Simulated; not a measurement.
Consider SiW3.

The calculation's input:

```
crystal:
  lattice:
    - [0.0, -5.1543905733, 0.0]
    - [-5.1543905733, 0.0, 0.0]
    - [0.0, 0.0, -5.1543905733]
  atoms:
    - { symbol: Si, position: [0.0267511397, 0.0267511397, 0.0] }
    - { symbol: Si, position: [0.4732488603, 0.4732488603, 0.5] }
    - { symbol: W, position: [0.505453227, 0.505453227, 0.0] }
    - { symbol: W, position: [0.994546773, 0.994546773, 0.5] }
    - { symbol: W, position: [0.5147266031, -0.005453227, 0.0] }
    - { symbol: W, position: [-0.0147266031, 0.505453227, 0.5] }
    - { symbol: W, position: [0.505453227, -0.0147266031, 0.5] }
    - { symbol: W, position: [-0.005453227, 0.5147266031, 0.0] }
basis:
  ecutwfc: 420
kpoints:
  mp_grid: { grid: [10, 10, 10] }
hamiltonian:
  xc: pbesol
scf:
  occupations: { method: gaussian, width: 0.15 }
output:
  forces: true
  stress: true
  eigenvalues: true
  write_density: true
  write_potential: true
  elf: true
  volumetric_format: npy
```

Run with:

```sh
dft run input.yaml --threads 2 --pin off --max-ram 5120MiB --backend cpu --events-out ev --progress --plain --runs-dir out
```

Below, planes, directions and counts refer to the conventional cell (a = 7.29 Å, b = 7.29 Å, c = 5.15 Å, α = 90.00°, β = 90.00°, γ = 90.00°).

Space group Cmcm; a cell that goes back to a database of computed crystals (as listed there, or changed since), not necessarily the ambient phase; not relaxed (largest force 1.4 eV/Å).

The calculation used an electronic-structure code, DFT PBEsol, scalar-relativistic, plane waves, PAW.

Question: What can the converged valence pseudo-density and electron localisation function tell about the bonding?

Answer: Si–W (2.52 Å): ρ is about 0.48 e/Å³ halfway; the ELF peaks at about 0.75 in the valence shell of Si, 0.9 Å from its nucleus, and is about 0.50 at the midpoint.
Si–W (2.64 Å): the density is about 0.37 e/Å³ at the midpoint; the ELF peaks at about 0.70 in the valence shell of Si, 0.9 Å from its nucleus, and is about 0.40 at the midpoint.

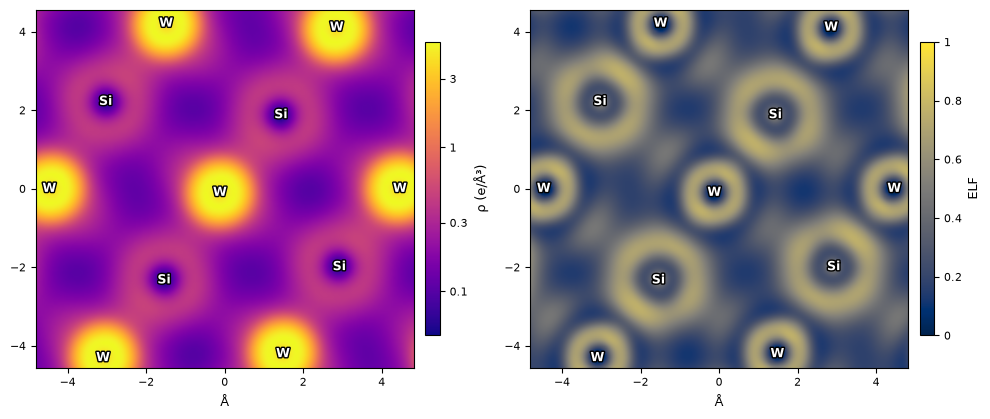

Computed valence pseudo-density and electron localisation function on the (111) plane of the conventional cell, in this order. 

Core electrons are frozen (PAW), and the valence fields are smoothed inside the atomic spheres.

Time and hardware: the PBEsol single point behind this (8 atoms in its input) took 92 s (wall time) on 2 threads of Intel Xeon at 2.5 GHz (Skylake/Cascade Lake), with a peak memory of 1.1 GiB. The host was shared, so the time is rough. The program was a development build.
